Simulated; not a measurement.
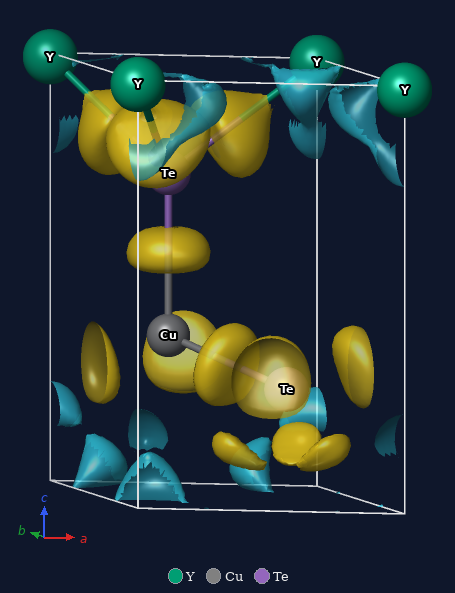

*YCuTe₂. Density of the crystal less the sum of free-atom densities: yellow surfaces at +0.03 and cyan ones at −0.03 e/Å³, in the conventional cell seen at an oblique angle (the regions close to the nuclei are left out). Cores are masked to 1.0 Å (Y), 0.9 Å (Cu) and 0.9 Å (Te).*

Space group P3m1. The cell comes from a database of computed structures, not from a measurement.

Theory: DFT PBE, scalar-relativistic, plane waves, PAW.

Core electrons are frozen (PAW), so the fields are smoothed inside the atomic spheres.

**What does the deformation density say about the bonding?**

Cu–Te (2.61 Å): Δρ is +0.06 e/Å³ at the midpoint.
Te–Y (3.03 Å): Δρ is +0.07 e/Å³ at the midpoint.
Over the whole cell, outside the masked cores, the largest gain, 0.08 e/Å³, lies 1.3 Å from a tellurium nucleus and 1.7 Å from an yttrium one, and the largest loss, 0.05 e/Å³, lies 1.2 Å from an yttrium nucleus.
In all about 0.20 e an atom is rearranged against the free atoms.
Bader charges: Y +1.73, Cu +0.15 and Te −1.02 to −0.86 e.

**Metal or insulator at this level?**

It is gapped, with a Kohn–Sham gap of 0.61 eV on the k-point mesh.

Timing: the run behind this (4 atoms in its input) took 57 s of wall time on one thread of Intel Xeon Platinum 8488C (Sapphire Rapids), with a peak memory of 0.54 GiB. Command: `dft run input.yaml --threads 1 --pin off --max-ram 2560MiB --backend cpu --events-out ev --progress --plain --runs-dir out`. The host was shared, and the program was a development build.
